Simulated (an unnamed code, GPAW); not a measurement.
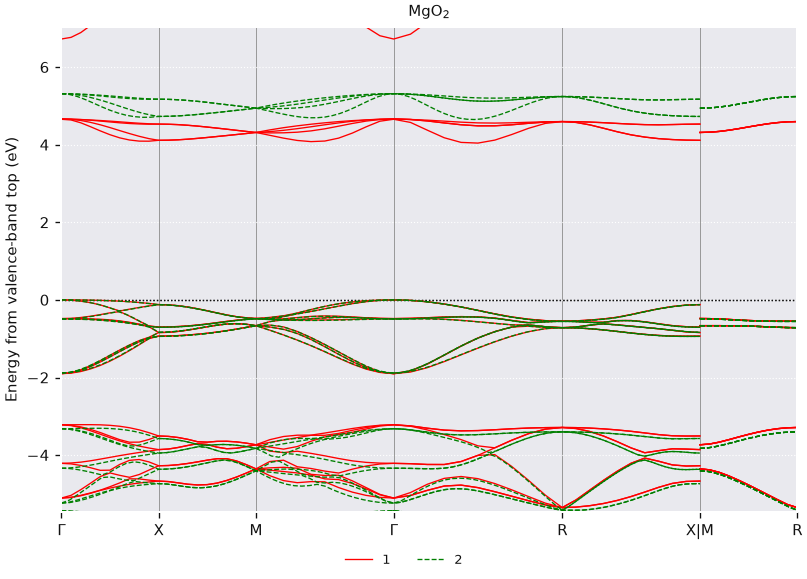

Band structures of MgO₂, space group Pa-3 (No. 205), 12 atoms in the cell (cubic a = 4.829 Å), by two methods on the same cell. Each is counted from its own valence-band top.

Which curve is which? The methods: r2SCAN (GPAW), revPBE (unnamed code).

1 is revPBE (unnamed code); 2 is r2SCAN (GPAW). revPBE (unnamed code) gives a gap of 4.04 eV along the path and r2SCAN (GPAW) gives a gap of 4.65 eV along the path.

Settings. revPBE (unnamed code): unnamed-code PAW, no spin polarisation, no spin-orbit coupling, 6×6×6 k mesh, 420 eV cutoff, Fermi-Dirac smearing of 0.05 eV (unnamed code). r2SCAN (GPAW): GPAW PAW data sets (gpaw-data 1.2.1), no spin polarisation, no spin-orbit coupling, 5×5×5 k mesh, 800 eV cutoff, Fermi-Dirac smearing of 0.05 eV (GPAW 26.7.0).

Bands are joined in order of energy. The two runs differ in program as well. The cell is at 9 GPa in revPBE (unnamed code) and 1 GPa in r2SCAN (GPAW). The PAW data sets were made with another functional. LDA, GGA and most meta-GGA functionals understate gaps. The cell is a database's computed one.
